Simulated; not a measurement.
# Fe4N: a relaxation, part 2 of 2

The task: find the equilibrium cell of Fe4N.

DFT PBE, scalar-relativistic, plane waves, PAW.

### 4 Relaxing cell and atoms

input.yaml

```yaml
crystal:
  lattice:
    - [3.7850107029, 0.0, 0.0]
    - [0.0, 3.7850107029, 0.0]
    - [0.0, 0.0, 3.7850107029]
  atoms:
    - { symbol: Fe, position: [0.0, 0.5, 0.5], spin: 2.35 }
    - { symbol: Fe, position: [0.5, 0.5, 0.0], spin: 2.35 }
    - { symbol: Fe, position: [0.5, 0.0, 0.5], spin: 2.35 }
    - { symbol: Fe, position: [0.0, 0.0, 0.0], spin: 3.28 }
    - { symbol: "N", position: [0.5, 0.5, 0.5] }
basis:
  ecutwfc: 420
kpoints:
  mp_grid: { grid: [10, 10, 10] }
hamiltonian:
  xc: pbe
scf:
  occupations: { method: gaussian, width: 0.1 }
output:
  forces: true
  stress: true
  eigenvalues: true
  populations: true
  write_density: true
  write_potential: true
  elf: true
  volumetric_format: npy
magnetization:
  spin_polarized: true
relax:
  adjacent_minimum: "off"
  f_tol: 0.005
  max_steps: 80
  cell: { stress_tol: 0.05 }
```

Started as:

```bash
dft run input.yaml --threads 2 --pin off --max-ram 5120MiB --backend cpu --events-out ev --progress --plain --runs-dir out
```

Log, cut to the lines that bear on the results:

```text
Warning: RAYON_NUM_THREADS=2 ignored (pool sized by the plan → 2); use --threads N
[...]
Pseudopotentials: kind: paw
Pseudopotential: Fe, paw, valence charge 16, recommended cutoff 420 eV (normal), Fe.paw
Pseudopotential: N, paw, valence charge 5, recommended cutoff 420 eV (normal), N.paw
Functional definition: PBE
[...]
Crystal: 5 atoms, lattice volume = 54.225 Å³
Basis set: ecut = 420 eV, 1045 PW (Γ), exchange–correlation on 54×54×54 points (8 copies of the dense FFT grid, shifted against one another)
Bands: 48, of which v1, the nominal top of the filled ones, is band 35 counted from 1 (34 counted from 0)
Symmetry: 48 space group operations
Space group: Pm-3m (ITA 221), of the structure as read, at distance tolerance 3.8e-5 Å
Magnetic group: BNS 221.92 (UNI 1594), of the structure as read, at distance tolerance 3.8e-5 Å
k-points: 56 of 1000
[...]
Starting moments: Σ|m| = 10.33 μB on 4 of 5 sites
[...]
--- Relaxed structure (3 steps of the walk, 3 accepted, 1 SCFs on fresh bases) ---
  F+E_penalty+E_count = -18306.11939824 eV   max|allowed force component| = 1.499e-29 eV/Å   (the final SCF, on the basis selected at the relaxed cell)
  cell:  # Å, volume = 54.2778 Å³
    - [3.786233505531626, 1.2037062152420224e-34, 0.0]
    - [1.2037062152420224e-34, 3.786233505531626, -8.024708101613482e-36]
    - [0.0, -8.024708101613482e-36, 3.786233505531626]
  atoms:
    - { symbol: Fe, position: [3.975240483113649e-38, 0.5, 0.5] }
    - { symbol: Fe, position: [0.5, 0.5, 2.1532552486452722e-38] }
    - { symbol: Fe, position: [0.5, -1.0766276304447039e-38, 0.5] }
    - { symbol: Fe, position: [3.975240441463689e-38, -2.4845251903007097e-39, -2.815795326516111e-38] }
    - { symbol: N, position: [0.5, 0.5, 0.5] }
--- Löwdin populations: 5 sites ---
  site symbol       q [e]    m [muB]
     0     Fe     15.6025     2.3355
     1     Fe     15.6025     2.3355
     2     Fe     15.6025     2.3355
     3     Fe     15.6238     3.0089
     4      N      5.7268     0.0925
  spilling = 0.012201 (of n_electrons = 69.000000)
```

Wall time 43 s (2 threads of Arm Neoverse V2, shared host); peak memory 0.52 GiB.

Relaxation path:

```csv
step,energy from step 1 (eV/cell),largest force component (eV/Å),pressure (GPa),volume (Å³)
1,0.0000,0.0000,0.18,54.23
2,0.0000,0.0000,0.09,54.25
3,0.0001,0.0000,0.00,54.28
4,-0.0001,0.0000,0.00,54.28
```

Step 1 is the start. Step 4 repeats the geometry before it on a plane-wave basis chosen anew for that cell, so its energy need not be comparable with the rows above.

|  | before | after | change |
| --- | --- | --- | --- |
| a (Å) | 3.785 | 3.786 | 0.0 % |
| b (Å) | 3.785 | 3.786 | 0.0 % |
| c (Å) | 3.785 | 3.786 | 0.0 % |
| volume (Å³/atom) | 10.85 | 10.86 | +0.1 % |
| shortest distance (Å) | 1.893 | 1.893 | 0.0 % |
| space group (0.01 Å) | Pm-3m | Pm-3m | same |

Forces and stress were held to the start's 48 operations: a distortion of lower symmetry was not tested.

By site:

```
atom  moment in the atom's sphere (μB)  Löwdin electrons
 Fe1                              2.15             15.60
 Fe2                              2.15             15.60
 Fe3                              2.15             15.60
 Fe4                              2.99             15.62
  N5                              0.04              5.73
```

The Löwdin counts miss 0.84 of the 69 electrons, which the atomic orbitals do not span, so they are no charges.

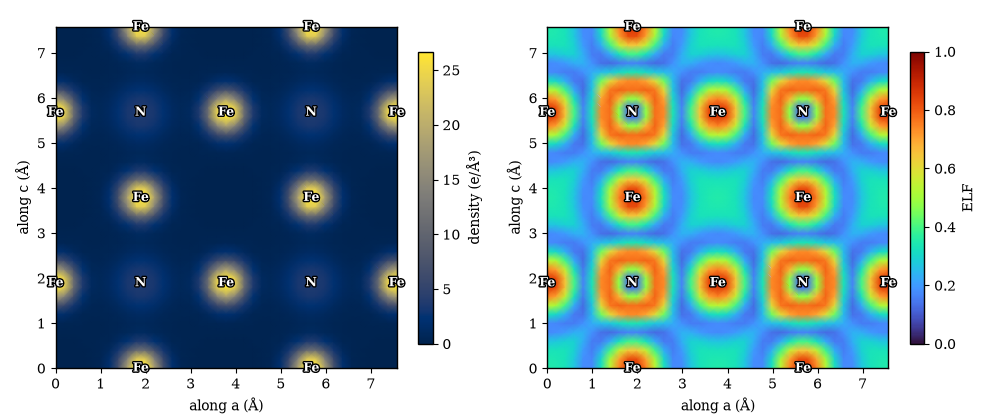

Density (left) and ELF (right) in a lattice plane of the grid's cell (edges 3.79 and 3.79 Å, at 0.500 of the third edge), which holds Fe and N. Only atoms in the plane are labelled; the density scale stops at 26.70 e/Å³. Both are smooth fields of the valence electrons: close to the nuclei they are not physical.

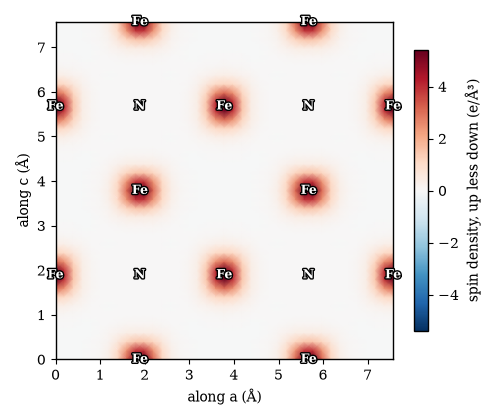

Spin density in a lattice plane of the grid's cell (edges 3.79 and 3.79 Å, at 0.500 of the third edge), which holds Fe and N.

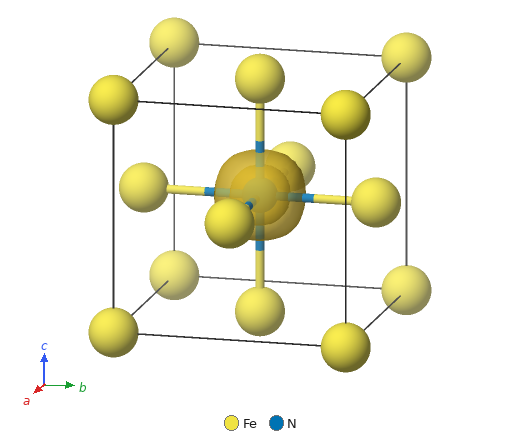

Surface of ELF = 0.73, drawn in one cell.

Maxima of ELF outside the ion cores: 0.79 in the shell around N, 0.6 Å from N.

### 5 Changed: mp_grid.shift [0.5, 0.5, 0.5], occupations.method methfessel_paxton, occupations.width 0.3, preconditioner local_kerker

input.yaml

```yaml
crystal:
  lattice:
    - [3.7862335055, 0.0, 0.0]
    - [0.0, 3.7862335055, 0.0]
    - [0.0, 0.0, 3.7862335055]
  atoms:
    - { symbol: Fe, position: [0.0, 0.5, 0.5], spin: 2.35 }
    - { symbol: Fe, position: [0.5, 0.5, 0.0], spin: 2.35 }
    - { symbol: Fe, position: [0.5, 0.0, 0.5], spin: 2.35 }
    - { symbol: Fe, position: [0.0, 0.0, 0.0], spin: 3.28 }
    - { symbol: "N", position: [0.5, 0.5, 0.5] }
basis:
  ecutwfc: 420
kpoints:
  mp_grid: { grid: [10, 10, 10], shift: [0.5, 0.5, 0.5] }
hamiltonian:
  xc: pbe
scf:
  occupations: { method: methfessel_paxton, width: 0.3 }
  mixing: { preconditioner: local_kerker }
output:
  forces: true
  eigenvalues: true
  stress: true
magnetization:
  spin_polarized: true
```

Started as:

```bash
dft run input.yaml --threads 2 --pin off --max-ram 5120MiB --backend cpu --events-out ev --progress --plain --runs-dir out
```

Log:

```text
Warning: RAYON_NUM_THREADS=2 ignored (pool sized by the plan → 2); use --threads N
Engine: dft, aarch64-unknown-linux-gnu
Pseudopotentials: kind: paw
Pseudopotential: Fe, paw, valence charge 16, recommended cutoff 420 eV (normal), Fe.paw
Pseudopotential: N, paw, valence charge 5, recommended cutoff 420 eV (normal), N.paw
Functional definition: PBE
  parameter kappa = 0.804
  parameter beta = 0.06672455060314922
  exchange = pbe_x(kappa = kappa, mu = beta*pi^2/3)
  correlation = pbe_c(beta = beta)
Crystal: 5 atoms, lattice volume = 54.278 Å³
Basis set: ecut = 420 eV, 1045 PW (Γ), exchange–correlation on 54×54×54 points (8 copies of the dense FFT grid, shifted against one another)
Bands: 48, of which v1, the nominal top of the filled ones, is band 35 counted from 1 (34 counted from 0)
Symmetry: 48 space group operations
Space group: Pm-3m (ITA 221), of the structure as read, at distance tolerance 3.8e-5 Å
Magnetic group: BNS 221.92 (UNI 1594), of the structure as read, at distance tolerance 3.8e-5 Å
k-points: 35 of 1000
Non-local potential: Fe, projectors of the file, l = 0: 3, l = 1: 2, l = 2: 3, l = 3: 1
Non-local potential: N, projectors of the file, l = 0: 2, l = 1: 2, l = 2: 1
PAW form: soft (Blöchl's): semilocal exchange-correlation on the pseudo side does not see the compensation charge
PAW one-centre angular grid: Fe, 590 points (default); XC on 64 Gauss nodes
PAW one-centre angular grid: N, 110 points (default); XC on 64 Gauss nodes
Initial density: superposition of atomic densities (chi_scale 0.1, normalization cell, long waves kept (reshape's long-wave potential 0.01 eV rms))
Starting moments: Σ|m| = 10.33 μB on 4 of 5 sites
Initial wavefunctions: pseudopotential atomic-orbital guess
Functional: x = pbe(κ = 0.804, μ = 0.2195149727645171), c = pbe(β = 0.06672455060314922)
spin=Collinear: local-Kerker preconditioning applied to the charge; magnetization (m = ρ↑ − ρ↓) channel mixes plain (no charge-response kernel on spin).
iter 1 solved again at ethr=2.81e-3 eV; its pass at ethr=3.10e-3 eV (dr2=1.94e0 eV) is discarded
SCF iter   1: F=—  HF=-18303.693683 eV  |F-HF|=—  |Δ(HF+E_count)|=         —  Δρ=6.15e-2 (↑3.46e-2 ↓6.15e-2)  dr2=1.94e0  dr2_m=6.82e-1  M=9.911 μB ∫|m|=10.088 μB  β_m=0.30  ethr=2.81e-3  ⟨swp⟩=1.0  Hψ=14169  notcnv=0
Mixer restart at iter 1: flushing history
SCF iter   2: F=—  HF=-18303.947782 eV  |F-HF|=—  |Δ(HF+E_count)|=   2.54e-1  Δρ=3.42e-2 (↑3.42e-2 ↓3.21e-2)  dr2=1.90e-1  dr2_m=4.58e-1  M=10.024 μB ∫|m|=10.239 μB  β_m=0.46  ethr=2.81e-3  ⟨swp⟩=2.0  Hψ=4231  notcnv=0
SCF iter   3: F=—  HF=-18305.485192 eV  |F-HF|=—  |Δ(HF+E_count)|=    1.54e0  Δρ=1.46e-2 (↑1.46e-2 ↓8.21e-3)  dr2=5.01e-2  dr2_m=4.98e-2  M=9.891 μB ∫|m|=10.178 μB  β_m=0.56  ethr=2.75e-4  ⟨swp⟩=2.1  Hψ=6186  notcnv=0  defer=112
SCF iter   4: F=—  HF=-18306.099437 eV  |F-HF|=—  |Δ(HF+E_count)|=   6.14e-1  Δρ=9.95e-3 (↑5.47e-3 ↓9.95e-3)  dr2=9.37e-2  dr2_m=1.07e-2  M=9.786 μB ∫|m|=10.128 μB  β_m=0.78  ethr=7.26e-5  ⟨swp⟩=2.1  Hψ=5766  notcnv=0  defer=234
SCF iter   5: F=—  HF=-18306.209151 eV  |F-HF|=—  |Δ(HF+E_count)|=   1.10e-1  Δρ=5.19e-3 (↑4.36e-3 ↓5.19e-3)  dr2=3.33e-2  dr2_m=2.87e-3  M=9.670 μB ∫|m|=10.039 μB  β_m=0.80  ethr=7.26e-5  ⟨swp⟩=2.0  Hψ=4985  notcnv=0  defer=256
SCF iter   6: F=—  HF=-18306.224532 eV  |F-HF|=—  |Δ(HF+E_count)|=   1.54e-2  Δρ=3.47e-3 (↑3.47e-3 ↓2.88e-3)  dr2=1.26e-2  dr2_m=8.06e-4  M=9.572 μB ∫|m|=9.954 μB  β_m=0.77  ethr=4.83e-5  ⟨swp⟩=2.2  Hψ=5776  notcnv=0  defer=262
SCF iter   7: F=—  HF=-18306.223567 eV  |F-HF|=—  |Δ(HF+E_count)|=   9.65e-4  Δρ=1.60e-3 (↑1.08e-3 ↓1.60e-3)  dr2=2.81e-3  dr2_m=1.10e-4  M=9.596 μB ∫|m|=9.979 μB  β_m=0.82  ethr=1.82e-5  ⟨swp⟩=2.0  Hψ=4145  notcnv=0  defer=262
SCF iter   8: F=—  HF=-18306.223615 eV  |F-HF|=—  |Δ(HF+E_count)|=   4.79e-5  Δρ=4.33e-4 (↑3.18e-4 ↓4.33e-4)  dr2=2.08e-4  dr2_m=2.56e-5  M=9.602 μB ∫|m|=9.986 μB  β_m=0.91  ethr=4.07e-6  ⟨swp⟩=1.9  Hψ=4051  notcnv=0  defer=262
SCF iter   9: F=—  HF=-18306.223606 eV  |F-HF|=—  |Δ(HF+E_count)|=   9.25e-6  Δρ=1.59e-4 (↑6.74e-5 ↓1.59e-4)  dr2=1.55e-5  dr2_m=2.42e-6  M=9.604 μB ∫|m|=9.988 μB  β_m=0.92  ethr=3.01e-7  ⟨swp⟩=2.0  Hψ=4524  notcnv=0  defer=262
SCF iter  10: F=—  HF=-18306.102870 eV  |F-HF|=—  |Δ(HF+E_count)|=         —  Δρ=3.61e-3 (↑3.58e-3 ↓3.61e-3)  dr2=1.55e-3  dr2_m=5.95e-3  M=9.731 μB ∫|m|=10.105 μB  β_m=0.92  ethr=2.24e-8  ⟨swp⟩=2.0  Hψ=3938  notcnv=0  defer=262
Mixer restart at iter 10: flushing history
iteration 10: the input's own smearing fills from here on; a Gaussian of 0.3 eV has filled iterations ahead of it
SCF iter  11: F=—  HF=-18306.107455 eV  |F-HF|=—  |Δ(HF+E_count)|=   4.59e-3  S|Δr|=    0.00e0  Δρ=9.34e-3 (↑1.78e-3 ↓9.34e-3)  dr2=6.44e-2  dr2_m=9.12e-3  M=9.754 μB ∫|m|=10.134 μB  β_m=0.88  ethr=2.24e-8  ⟨swp⟩=3.3  Hψ=8065  notcnv=0  defer=262  recentre
SCF iter  12: F=—  HF=-18306.107712 eV  |F-HF|=—  |Δ(HF+E_count)|=   2.57e-4  S|Δr|=    0.00e0  Δρ=7.30e-3 (↑4.31e-3 ↓7.30e-3)  dr2=6.29e-2  dr2_m=4.57e-3  M=9.807 μB ∫|m|=10.179 μB  β_m=0.43  ethr=2.24e-8  ⟨swp⟩=3.7  Hψ=8677  notcnv=0  defer=258
SCF iter  13: F=—  HF=-18306.105088 eV  |F-HF|=—  |Δ(HF+E_count)|=   2.62e-3  S|Δr|=    0.00e0  Δρ=1.68e-3 (↑7.32e-4 ↓1.68e-3)  dr2=5.21e-4  dr2_m=6.93e-4  M=9.815 μB ∫|m|=10.193 μB  β_m=0.58  ethr=2.24e-8  ⟨swp⟩=3.2  Hψ=7316  notcnv=0  defer=256
SCF iter  14: F=—  HF=-18306.105263 eV  |F-HF|=—  |Δ(HF+E_count)|=   1.74e-4  S|Δr|=    0.00e0  Δρ=8.53e-4 (↑2.00e-4 ↓8.53e-4)  dr2=5.36e-4  dr2_m=8.57e-5  M=9.845 μB ∫|m|=10.227 μB  β_m=0.62  ethr=2.24e-8  ⟨swp⟩=2.8  Hψ=6419  notcnv=0  defer=256
SCF iter  15: F=—  HF=-18306.105238 eV  |F-HF|=—  |Δ(HF+E_count)|=   2.40e-5  S|Δr|=    0.00e0  Δρ=8.03e-5 (↑8.03e-5 ↓4.75e-5)  dr2=1.56e-6  dr2_m=1.49e-6  M=9.849 μB ∫|m|=10.231 μB  β_m=0.70  ethr=2.24e-8  ⟨swp⟩=2.0  Hψ=5586  notcnv=0  defer=253
SCF iter  16: F=—  HF=-18306.105240 eV  |F-HF|=—  |Δ(HF+E_count)|=   1.55e-6  S|Δr|=    0.00e0  Δρ=1.01e-4 (↑3.44e-5 ↓1.01e-4)  dr2=9.85e-6  dr2_m=6.13e-7  M=9.850 μB ∫|m|=10.233 μB  β_m=0.70  ethr=2.27e-9  ⟨swp⟩=2.0  Hψ=4879  notcnv=0  defer=253
iter 17 met the thresholds in force, and the SCF goes on: an eigenvalue changes by 0.88 meV, over its tolerance of 0.50 meV (output.eigenvalues, Limitations)
SCF iter  17: F=-18306.105240 eV  HF=-18306.105240 eV  |F-HF|=1.71e-8  |Δ(HF+E_count)|=   4.24e-7  S|Δr|=    0.00e0  Δρ=7.08e-6 (↑3.16e-6 ↓7.08e-6)  dr2=2.58e-8  dr2_m=6.71e-9  M=9.850 μB ∫|m|=10.233 μB  β_m=0.79  ethr=1.45e-10  ⟨swp⟩=8.0  Hψ=14684  notcnv=0
SCF iter  18: F=-18306.105240 eV  HF=-18306.105240 eV  |F-HF|=1.31e-7  |Δ(HF+E_count)|=   1.31e-8  S|Δr|=    0.00e0  Δρ=1.21e-5 (↑3.69e-6 ↓1.21e-5)  dr2=1.45e-7  dr2_m=1.03e-8  M=9.850 μB ∫|m|=10.233 μB  β_m=0.89  ethr=3.75e-11  ⟨swp⟩=2.0  Hψ=5192  notcnv=0  recentre
SCF iter  19: F=-18306.105240 eV  HF=-18306.105240 eV  |F-HF|=5.92e-9  |Δ(HF+E_count)|=   5.41e-9  S|Δr|=    0.00e0  Δρ=2.82e-6 (↑9.63e-7 ↓2.82e-6)  dr2=6.62e-9  dr2_m=8.01e-10  M=9.850 μB ∫|m|=10.233 μB  ethr=3.75e-11  ⟨swp⟩=2.0  Hψ=8306  notcnv=0
SCF 1 converged in 19 iterations: F = -18306.105240 eV  dr2 = 6.62e-9
this state was not tested for a lower state beside it, because cold or Methfessel-Paxton smearing, or corrected tetrahedra, fill the levels in a way that the test cannot read (fill_not_monotonic; see scf.lower_state_search)
SCF converged after 19 iterations
an eigenvalue changed by more than its tolerance at an iteration that met the thresholds in force, so the SCF went on 1 time: the last check found none over its tolerance
Magnetization: 9.8501 μB (39.4251 up, 29.5749 down)
Absolute magnetization: 10.2327 μB (∫|ρ↑−ρ↓|, with the PAW one-centre terms)
Spin contamination: 0.1348 ħ² per cell (⟨S²⟩ above its minimum at these occupations)
Per-site moments (μB) at R_I (Å): [(2.137485264523685, 0.780910660509375), (2.1374852645236846, 0.780910660509375), (2.1374852645236846, 0.780910660509375), (2.9890073326040616, 1.1043744470940897), (0.03655240750657482, 0.780910660509375)]
Free energy (F): -18306.105240 eV
Harris-Foulkes:  -18306.105240 eV  (|F-HF|=5.92e-9)
Internal energy: -18306.099374 eV  (E = F + TS)
E sigma→0 (E₀):  -18306.103773 eV
Entropy (-TS):   -0.005866 eV (-1.173 meV/atom)
Fermi energy:    17.117266 eV
--- Per-component energies (eV) ---
  E_band       = -928.857944
  E_kinetic    = 1527.105907
  E_local      = -8999.222618  (includes V_loc(G=0)·N_el)
  E_nonlocal   = 927.834432
  E_hartree    = 3756.345109
  E_xc         = -528.955290
  E_vxc        = -680.149327  (∫ρ·V_xc dr)
  E_paw        = -5595.051025  (= ΣΔE_a)
  E_vpaw       = -1217.120221  (= ΣTr[D̂ρ^β])
  E_aug_tail   = 0.003552  (compensation charges beyond the density's cutoff)
  E_ewald      = -9394.159440
  E_smearing   = -0.005866  (= −TS)
  E_closure    = 0.000000  (closes the sum)
  Σ components = -18306.105240   (vs F -18306.105240, Δ=0.00e0)
--- Forces (eV/Å), atoms counted from 1 ---
  atom   1  Fe     0.00000000    -0.00000000     0.00000000
  atom   2  Fe     0.00000000     0.00000000    -0.00000000
  atom   3  Fe     0.00000000    -0.00000000    -0.00000000
  atom   4  Fe    -0.00000000     0.00000000     0.00000000
  atom   5  N      0.00000000    -0.00000000    -0.00000000
  max |Σ_I F_I| component: 5.02e-28 eV/Å
--- Stress (GPa, compression-positive) ---
       -0.205157       0.000000       0.000000
       -0.000000      -0.205157       0.000000
        0.000000       0.000000      -0.205157
  P = ⅓ Tr σ = -0.2052 GPa (-2.052 kbar)
--- Band table (eV; the first three rows and the last of 70) ---
  k-point 0 ↑: bands = ["-71.5747", "-71.3226", "-71.2886", "-71.2886", "-37.6366", "-37.6366", "-37.6358", "-37.5577", "-37.5524", "-37.5524", "-37.2616", "-37.2616", "-37.2592", "-37.2525", "-37.2488", "-37.2488", "-0.4772", "10.1511", "11.8411", "11.8411", "11.8578", "12.4502", "12.4502", "12.6688", "12.6688", "12.7864", "14.3120", "14.3498", "14.3498", "15.2652", "15.2652", "15.8333", "15.8333", "16.1280", "16.1954", "16.1954", "16.2170", "16.2630", "16.3123", "16.3123", "19.3160", "21.6331", "21.6331", "21.6641", "24.7335", "24.7335", "28.9484", "28.9484"]
  k-point 1 ↑: bands = ["-71.5745", "-71.3213", "-71.2901", "-71.2886", "-37.6340", "-37.6339", "-37.6320", "-37.5620", "-37.5523", "-37.5469", "-37.2645", "-37.2635", "-37.2588", "-37.2579", "-37.2502", "-37.2493", "-0.3844", "10.2046", "11.3681", "11.5918", "11.6311", "12.5502", "12.5545", "12.7074", "12.9459", "13.0342", "14.2350", "14.4225", "14.4260", "15.2856", "15.2957", "15.7445", "15.7992", "16.0626", "16.0856", "16.1567", "16.1658", "16.2763", "16.2814", "16.3213", "19.4630", "20.8908", "21.8808", "21.9585", "24.8143", "25.7479", "28.0208", "28.5178"]
  k-point 2 ↑: bands = ["-71.5742", "-71.3188", "-71.2929", "-71.2885", "-37.6295", "-37.6294", "-37.6260", "-37.5655", "-37.5524", "-37.5411", "-37.2718", "-37.2675", "-37.2623", "-37.2577", "-37.2523", "-37.2521", "-0.2260", "9.9567", "11.1376", "11.3255", "11.4170", "12.6671", "12.7521", "12.8364", "13.2600", "13.3118", "14.0768", "14.5440", "14.5491", "15.2129", "15.3156", "15.5862", "15.5881", "15.8585", "15.8759", "16.0145", "16.1139", "16.3105", "16.3346", "16.3708", "19.6680", "20.2739", "22.2804", "22.4723", "24.9825", "27.0115", "27.0731", "27.8429"]
  k-point 34 ↓: bands = ["-68.5957", "-68.5947", "-68.5947", "-68.1321", "-35.2594", "-34.9963", "-34.9963", "-34.6428", "-34.6428", "-34.6419", "-34.4772", "-34.4772", "-34.4767", "-34.2285", "-34.2270", "-34.2270", "1.3137", "9.2744", "9.2744", "9.2860", "13.7041", "15.0038", "15.0795", "15.0795", "16.3642", "16.3642", "16.3861", "16.6566", "16.6566", "16.7105", "16.9787", "16.9787", "18.4347", "18.4735", "18.4735", "18.7446", "18.7947", "18.7947", "19.0677", "19.0677", "20.8172", "20.8172", "20.9467", "23.5915", "26.5329", "27.2492", "27.2492", "28.3715"]
```

Run time: 12 s. Hardware: 2 threads of Arm Neoverse V2, shared host; peak memory 0.5 GiB.

```
    run     ending        energy change  pressure (GPa)  gap (eV)  abs. moment (μB)  force (eV/Å)  cycles  time
 step 4  converged                    0             0.0      0.00             10.27          0.00       -  43 s
variant  converged  +0.7 meV/atom (σ→0)            -0.2      0.00             10.23          0.00      19  12 s
```

Changing the k-point mesh, smearing and mixing moves the energy by +0.7 meV/atom (σ→0 values). More than one kind of setting changed, and this run alone doesn't tell their shares apart.

### 6 Summary of results

This closing draws on all 2 parts. Changes of volume or cell count from the first structure of part 1.

```
                                                                                                                                                 quantity                                                                      value
                                                                                                                                             relaxed cell  a = 3.786 Å, b = 3.786 Å, c = 3.786 Å, α = 90.00°, β = 90.00°, γ = 90.00°
                                                                                                                                     space group (0.01 Å)                                                            Pm-3m (No. 221)
                                                                                                                                                   volume                                                              10.86 Å³/atom
                                                                                  formation energy (elements from runs with the same settings, not shown)                                                              -0.03 eV/atom
                                                                                                                                             total moment                                                               9.89 μB/cell
                                                                                                                                          gap on the mesh                                                               none (metal)
step 5, run with mp_grid.shift [0.5, 0.5, 0.5], occupations.method methfessel_paxton, occupations.width 0.3, preconditioner local_kerker (against step 4)                                                              +0.7 meV/atom
```

What this shows: The cell grew by 9.5 % in volume on relaxing.
